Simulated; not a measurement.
# WO3: what the fields show

Input

```
crystal:
  lattice:
    - [7.2876213203, 0.0, 0.0]
    - [-3.6438106602, 6.3112651966, 0.0]
    - [0.0, 0.0, 3.9899726729]
  atoms:
    - { symbol: W, position: [0.5, 0.0, 0.0] }
    - { symbol: W, position: [0.5, 0.5, 0.0] }
    - { symbol: W, position: [0.0, 0.5, 0.0] }
    - { symbol: O, position: [0.5, 0.0, 0.5] }
    - { symbol: O, position: [0.5, 0.5, 0.5] }
    - { symbol: O, position: [0.0, 0.5, 0.5] }
    - { symbol: O, position: [0.2145052468, 0.4290104936, 0.0] }
    - { symbol: O, position: [0.7854947532, 0.2145052468, 0.0] }
    - { symbol: O, position: [0.5709895064, 0.7854947532, 0.0] }
    - { symbol: O, position: [0.7854947532, 0.5709895064, 0.0] }
    - { symbol: O, position: [0.2145052468, 0.7854947532, 0.0] }
    - { symbol: O, position: [0.4290104936, 0.2145052468, 0.0] }
basis:
  ecutwfc: 520.0
kpoints:
  mp_grid: { grid: [6, 6, 8] }
hamiltonian:
  xc: pbe
  pseudopotentials: { kind: paw, paw: { folder: soft_1 } }
scf:
  occupations: { method: gaussian, width: 0.05 }
output:
  forces: true
  stress: true
  eigenvalues: true
  write_density: true
  write_potential: true
  elf: true
  volumetric_format: npy
```

Run with:

```sh
dft run input.yaml --threads 4 --pin off --max-ram 8192MiB --backend cpu --events-out ev --progress --plain --runs-dir out
```

Below, planes, directions and counts refer to the conventional cell (a = 7.29 Å, b = 7.29 Å, c = 3.99 Å, α = 90.00°, β = 90.00°, γ = 120.00°).

Space group P6/mmm; a point of a scan over the structure, not its minimum; changed on purpose from its base cell (shift of O7 along [1 2 0], its symmetry partners moved alike: +0.000 A in the relaxed cell; c/a of the conventional cell at fixed volume 0.5475); not relaxed (largest force 0.5 eV/Å); PAW files of the earlier set (soft_1).

The calculation used DFT PBE, scalar-relativistic, plane waves, PAW.

Core electrons are frozen (PAW), and the valence fields are smoothed inside the atomic spheres.

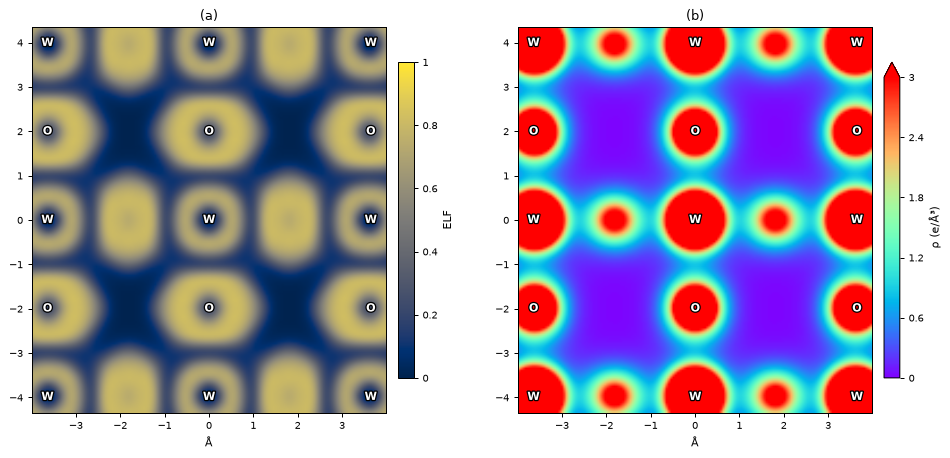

Figure 1. (a) ELF; (b) valence charge density (pseudo) on the (010) plane of the conventional cell.

What do the fields say about this system?

Answer. Atoms in the plane: W and O.
Atoms just off the plane (O, 0.4 Å away) can leave unmarked features too.
W–O (1.99 Å): ρ at the midpoint is about 0.87 e/Å³; the ELF peaks at about 0.80 in the valence shell of O, 0.6 Å from its nucleus, and drops to about 0.20 between the two atoms.
Between the atoms the lowest density in this plane is 0.02 e/Å³.
The features right at W lie inside the PAW spheres, where the map follows smoothed inner orbitals and isn't to be read closely.

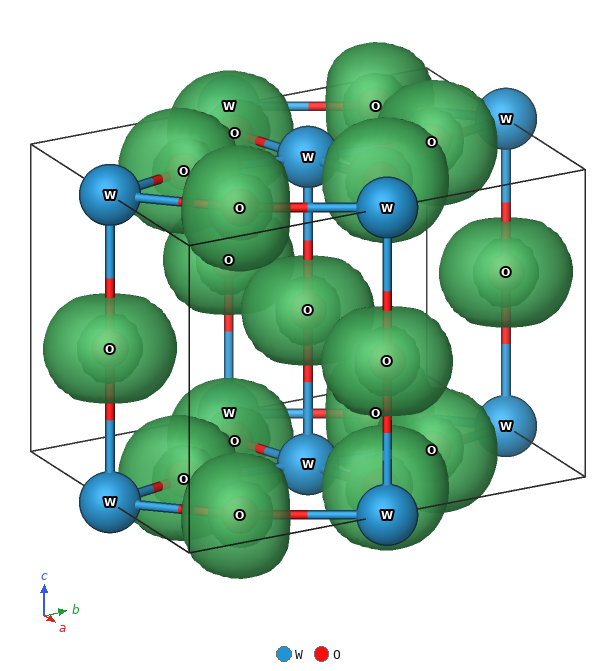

Figure 2. Isosurface of the electron localisation function at 0.75 (green), seen slightly off an axis. Core shells and regions of very low density are left out. Sticks mark near contacts.

What do the ELF domains correspond to?

Answer. The ELF exceeds this value in nine regions wrapped around O (the valence shell of each), counted in one cell of 12 atoms. Regions shared between cells count once.


W–O (1.88 Å): the ELF peaks at about 0.80 in the valence shell of O, 0.5 Å from its nucleus, and drops to about 0.25 between the two atoms.

Metal or insulator at this level of theory?

Answer. It is gapped, with a Kohn–Sham gap of 0.59 eV on the k-point mesh, an upper bound to the gap of this method.

Timing: the PBE single point behind this (12 atoms in its input) took 14 s of wall time on 4 threads of Arm Neoverse V2, with a peak memory of 0.86 GiB. The host was shared, so the time is rough. The program was a development build.
